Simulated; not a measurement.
## Single-point calculation of WSe₂

WSe₂ (P6₃/mmc, 6 atoms in the cell), computed with DFT PBE+D3(BJ), scalar-relativistic, plane waves, PAW, no spin polarisation.

The structure was made by swapping elements on the sites of another compound; it need not be a known phase. It belongs to a series of runs on one base structure; here: S -> Se on all its sites. Figures and captions count atoms from 1; the log counts them from 0 in places.

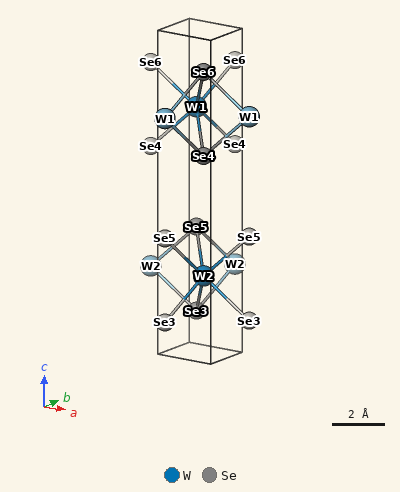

*The input geometry (ball-and-stick view of the cell of the calculation, seen slightly off an axis; neighbours outside the cell are drawn fainter; atoms are numbered from 1 in the order of the input).*

Near neighbours in the crystal (not all of them lie inside the picture): W has 6 Se at 2.54 Å; Se has 3 W at 2.54 Å.

### Results in brief

```json
{"quantity": "outcome", "value": "converged"}
{"quantity": "space group (tolerance 0.01 Å)", "value": "P6₃/mmc (194)"}
{"quantity": "electrons treated", "value": "92"}
{"quantity": "free energy", "value": "−42651.9747 eV"}
{"quantity": "Fermi energy", "value": "13.429 eV"}
{"quantity": "gap on the k-point mesh", "value": "0.91 eV"}
{"quantity": "pressure", "value": "−1.21 GPa"}
{"quantity": "largest force (length of the vector)", "value": "0.193 eV/Å"}
{"quantity": "hardware", "value": "1 thread of Arm Neoverse V2, 24 GiB of memory available, shared host"}
{"quantity": "wall time", "value": "4.2 s"}
{"quantity": "peak memory", "value": "0.4 GiB"}
```

### Remarks

Spin–orbit coupling is left out, which matters for W.

### Input file
```yaml
crystal:
  lattice:
    - [3.3224014218, 0.0, 0.0]
    - [-1.6612007109, 2.8772840328, 0.0]
    - [0.0, 0.0, 12.7830691883]
  atoms:
    - { symbol: W, position: [0.3333333333, 0.6666666667, 0.75] }
    - { symbol: W, position: [0.6666666667, 0.3333333333, 0.25] }
    - { symbol: Se, position: [0.3333333333, 0.6666666667, 0.1202472841] }
    - { symbol: Se, position: [0.6666666667, 0.3333333333, 0.6202472841] }
    - { symbol: Se, position: [0.3333333333, 0.6666666667, 0.3797527159] }
    - { symbol: Se, position: [0.6666666667, 0.3333333333, 0.8797527159] }
basis:
  ecutwfc: 420
kpoints:
  mp_grid: { grid: [6, 6, 2] }
hamiltonian:
  xc: pbe
  dispersion: d3bj
scf:
  occupations: { method: gaussian, width: 0.1 }
output:
  forces: true
  stress: true
  eigenvalues: true
```

Command:
```bash
dft run input.yaml --threads 1 --pin off --max-ram 2560MiB --backend cpu --events-out ev --progress --plain --runs-dir out
```

### What the program printed
```
Engine: dft, aarch64-unknown-linux-gnu
Pseudopotentials: kind: paw
Pseudopotential: W, paw, valence charge 14, recommended cutoff 420 eV (normal), W.paw
Pseudopotential: Se, paw, valence charge 16, recommended cutoff 420 eV (normal), Se.paw
Functional definition: PBE
  parameter kappa = 0.804
  parameter beta = 0.06672455060314922
  exchange = pbe_x(kappa = kappa, mu = beta*pi^2/3)
  correlation = pbe_c(beta = beta)
Crystal: 6 atoms, lattice volume = 122.200 Å³
Basis set: ecut = 420 eV, 2419 PW (Γ), exchange–correlation on 48×48×180 points (8 copies of the dense FFT grid, shifted against one another)
Bands: 56, of which v1, the nominal top of the filled ones, is band 46 counted from 1 (45 counted from 0)
Symmetry: 24 space group operations
Space group: P63/mmc (ITA 194), of the structure as read, at distance tolerance 5.0e-5 Å
k-points: 14 of 72
Non-local potential: W, projectors of the file, l = 0: 3, l = 1: 2, l = 2: 2, l = 3: 1
Non-local potential: Se, projectors of the file, l = 0: 2, l = 1: 2, l = 2: 3, l = 3: 1
PAW form: soft (Blöchl's): semilocal exchange-correlation on the pseudo side does not see the compensation charge
PAW one-centre angular grid: W, 590 points (default); XC on 64 Gauss nodes
PAW one-centre angular grid: Se, 590 points (default); XC on 64 Gauss nodes
Initial density: superposition of atomic densities (neutral atoms: chi_scale 0, normalization atom), corrected by the library's trained network
Initial wavefunctions: pseudopotential atomic-orbital guess
Functional: x = pbe(κ = 0.804, μ = 0.2195149727645171), c = pbe(β = 0.06672455060314922)
SCF iter   1: F=—  HF=-42651.961939 eV  |F-HF|=—  |Δ(HF+E_count)|=         —  Δρ=4.28e-3  dr2=6.43e-3  ethr=1.77e-3  ⟨swp⟩=5.9  Hψ=2774  notcnv=0
preconditioner: auto → Resta (q_TF=auto, 2.602 Å⁻¹)  ε∞=6.1  [insulator: Δε(μ)=0.911 eV  Ē_g=8.932 eV  σ=0.100 eV  W_gap=1.00  n_scr=40 (ndim 8)  ℏωp=20.2 eV  f_vac=0.041  D(μ)=0.00/eV (n_scr^D=0)  ε∞_Penn≈6.1]
SCF iter   2: F=—  HF=-42651.970509 eV  |F-HF|=—  |Δ(HF+E_count)|=   8.57e-3  Δρ=2.49e-3  dr2=1.86e-3  ethr=6.99e-6  ⟨swp⟩=2.1  Hψ=1262  notcnv=0
SCF iter   3: F=—  HF=-42651.974755 eV  |F-HF|=—  |Δ(HF+E_count)|=   4.25e-3  Δρ=5.64e-4  dr2=8.25e-4  ethr=2.03e-6  ⟨swp⟩=2.0  Hψ=998  notcnv=0
automatic band count: iteration 3 solves 54 bands in place of 56: the levels show a gap, and the empty bands left out lie too high to hold charge; the band table lists the bands solved (type scf.n_extra_bands for more)
SCF iter   4: F=—  HF=-42651.974705 eV  |F-HF|=—  |Δ(HF+E_count)|=   4.96e-5  Δρ=8.63e-5  dr2=6.04e-6  ethr=8.97e-7  ⟨swp⟩=2.8  Hψ=1320  notcnv=0
SCF iter   5: F=—  HF=-42651.974703 eV  |F-HF|=—  |Δ(HF+E_count)|=   1.62e-6  Δρ=3.31e-5  dr2=9.59e-7  ethr=6.57e-9  ⟨swp⟩=2.0  Hψ=1066  notcnv=0
SCF iter   6: F=-42651.974706 eV  HF=-42651.974706 eV  |F-HF|=8.37e-8  |Δ(HF+E_count)|=   2.24e-6  Δρ=6.29e-6  dr2=5.82e-8  ethr=1.09e-10  ⟨swp⟩=4.6  Hψ=3185  notcnv=0
SCF 1 converged in 6 iterations: F = -42651.974706 eV  dr2 = 5.82e-8
  greatest PAW one-centre occupation: 1.000 electrons in one spin orbital (limit 2), on the Se atom at site 5 (counted from 0), in its partial waves of l = 2
SCF converged after 6 iterations
Free energy (F): -42651.974706 eV
Harris-Foulkes:  -42651.974706 eV  (|F-HF|=8.37e-8)
Internal energy: -42651.974706 eV  (E = F + TS)
E sigma→0 (E₀):  -42651.974706 eV
Fermi energy:    13.429073 eV
--- Per-component energies (eV) ---
  E_band       = -1690.653241
  E_kinetic    = 1378.172866
  E_local      = -11345.593492  (includes V_loc(G=0)·N_el)
  E_nonlocal   = -2379.583278
  E_hartree    = 5452.737521
  E_xc         = -952.684615
  E_vxc        = -873.090782  (∫ρ·V_xc dr)
  E_paw        = -24771.171799  (= ΣΔE_a)
  E_vpaw       = 623.964144  (= ΣTr[D̂ρ^β])
  E_aug_tail   = -0.002471  (compensation charges beyond the density's cutoff)
  E_ewald      = -10031.070880
  E_disp       = -2.778558  (pairwise vdW)
  E_smearing   = -0.000000  (= −TS)
  E_closure    = -0.000000  (closes the sum)
  Σ components = -42651.974706   (vs F -42651.974706, Δ=0.00e0)
--- Forces (eV/Å), atoms counted from 1 ---
  atom   1  W     -0.00000000    -0.00000000     0.00000000
  atom   2  W      0.00000000     0.00000000     0.00000000
  atom   3  Se     0.00000000    -0.00000000    -0.19315030
  atom   4  Se    -0.00000000     0.00000000    -0.19315030
  atom   5  Se     0.00000000    -0.00000000     0.19315030
  atom   6  Se    -0.00000000     0.00000000     0.19315030
  max |Σ_I F_I| component: 2.78e-17 eV/Å
--- Stress (GPa, compression-positive) ---
       -2.412268      -0.000000       0.000000
        0.000000      -2.412268       0.000000
        0.000000       0.000000       1.198952
  P = ⅓ Tr σ = -1.2085 GPa (-12.085 kbar)
--- Band table (eV; the first three rows and the last of 14) ---
  k-point 0: bands = ["-61.4074", "-61.4074", "-34.9758", "-34.9758", "-34.9758", "-34.9758", "-34.9752", "-34.9752", "-34.9752", "-34.9752", "-34.9463", "-34.9463", "-34.9459", "-34.9459", "-34.9450", "-34.9450", "-34.9447", "-34.9447", "-34.9339", "-34.9336", "-34.9315", "-34.9312", "-25.6779", "-25.6779", "-25.5758", "-25.5758", "-25.5758", "-25.5758", "-2.3529", "-2.0731", "-1.1664", "-0.6966", "5.7834", "6.9846", "9.3324", "10.1121", "10.1121", "10.1336", "10.1336", "11.2142", "11.2142", "11.2809", "11.2809", "11.9050", "12.0300", "12.9826", "15.4221", "15.4221", "15.4763", "15.4763", "15.5263", "15.5263", "15.7689", "15.7689"]
  k-point 1: bands = ["-61.4074", "-61.4074", "-34.9758", "-34.9758", "-34.9758", "-34.9758", "-34.9752", "-34.9752", "-34.9752", "-34.9752", "-34.9461", "-34.9461", "-34.9461", "-34.9461", "-34.9448", "-34.9448", "-34.9448", "-34.9448", "-34.9337", "-34.9337", "-34.9314", "-34.9314", "-25.6779", "-25.6779", "-25.5758", "-25.5758", "-25.5758", "-25.5758", "-2.2354", "-2.2354", "-0.9123", "-0.9123", "6.2788", "6.2788", "10.1226", "10.1226", "10.1226", "10.1226", "10.4219", "10.4219", "11.2476", "11.2476", "11.2476", "11.2476", "12.7961", "12.7961", "15.4271", "15.4271", "15.4271", "15.4271", "15.6690", "15.6690", "15.6690", "15.6690"]
  k-point 2: bands = ["-61.4052", "-61.4052", "-34.9756", "-34.9755", "-34.9754", "-34.9753", "-34.9748", "-34.9747", "-34.9742", "-34.9742", "-34.9465", "-34.9464", "-34.9461", "-34.9461", "-34.9456", "-34.9453", "-34.9452", "-34.9448", "-34.9334", "-34.9332", "-34.9310", "-34.9307", "-25.6668", "-25.6668", "-25.6294", "-25.6294", "-25.5882", "-25.5882", "-1.9600", "-1.6863", "-0.9520", "-0.5297", "6.2803", "7.4599", "8.9222", "9.0366", "9.1119", "10.0458", "10.4633", "10.5177", "10.6268", "10.7154", "11.0217", "11.8890", "11.9190", "12.2456", "14.5562", "14.9984", "15.0631", "15.2554", "15.3667", "15.4139", "15.9349", "16.1489"]
  k-point 13: bands = ["-61.3974", "-61.3974", "-34.9742", "-34.9742", "-34.9731", "-34.9731", "-34.9729", "-34.9729", "-34.9728", "-34.9728", "-34.9479", "-34.9479", "-34.9468", "-34.9468", "-34.9459", "-34.9459", "-34.9459", "-34.9459", "-34.9318", "-34.9318", "-34.9291", "-34.9291", "-25.7356", "-25.7356", "-25.7100", "-25.7100", "-25.6279", "-25.6279", "-0.0222", "-0.0222", "0.1289", "0.1289", "7.1759", "7.1759", "7.2700", "7.2700", "8.2087", "8.2087", "8.5004", "8.5004", "9.5266", "9.5266", "10.2149", "10.2149", "12.5209", "12.5209", "14.0593", "14.0593", "15.3656", "15.3656", "16.0241", "16.0241", "17.1559", "17.1559"]
```

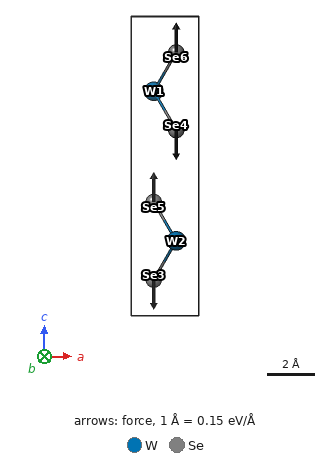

*Forces on the atoms as black arrows (ball-and-stick view of the cell of the calculation, along the b axis; atoms are numbered from 1 in the order of the input).*

The largest act on all 4 Se atoms (0.19 eV/Å). The geometry is not a stationary point of this energy.
